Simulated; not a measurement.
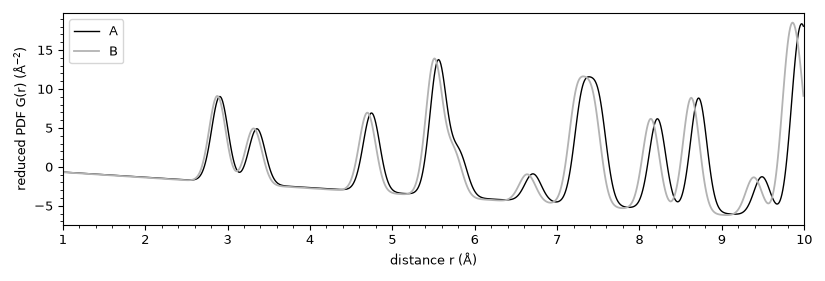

Simulated X-ray pair distribution function, G(r) = R(r)/r − 4πρ₀r, summed over the atomic distances of the structure with each pair weighted by the product of the atomic numbers (X-ray weights at Q = 0); every distance is a Gaussian of σ = 0.10 Å. There is no Q-range truncation. Both curves are of Ta in space group Im-3m, for two cells of different size. A: coordinates from a relaxation with DFT, BLYP, plane waves (420 eV) with PAW, scalar-relativistic; B: the input geometry of an electronic-structure calculation (not necessarily at equilibrium).

> Which cell is the larger, and by how much?

Cell A is larger: the volume of B is 3.0 % below that of A (18.89 and 18.32 Å³ per atom), a mean linear change of -1.0 %. The shortest distance is 2.906 Å in A and 2.876 Å in B.

> Give both cells.

Cell A: a = 3.356 Å, b = 3.356 Å, c = 3.356 Å, α = 90.00°, β = 90.00°, γ = 90.00°
Cell B: a = 3.321 Å, b = 3.321 Å, c = 3.321 Å, α = 90.00°, β = 90.00°, γ = 90.00°

Of two timed runs behind this, the shorter took 5.4 s of wall time and the longer 7.3 s, on one thread (processor not recorded). Among them: BLYP relaxation, 7.3 s. The program was a development build.
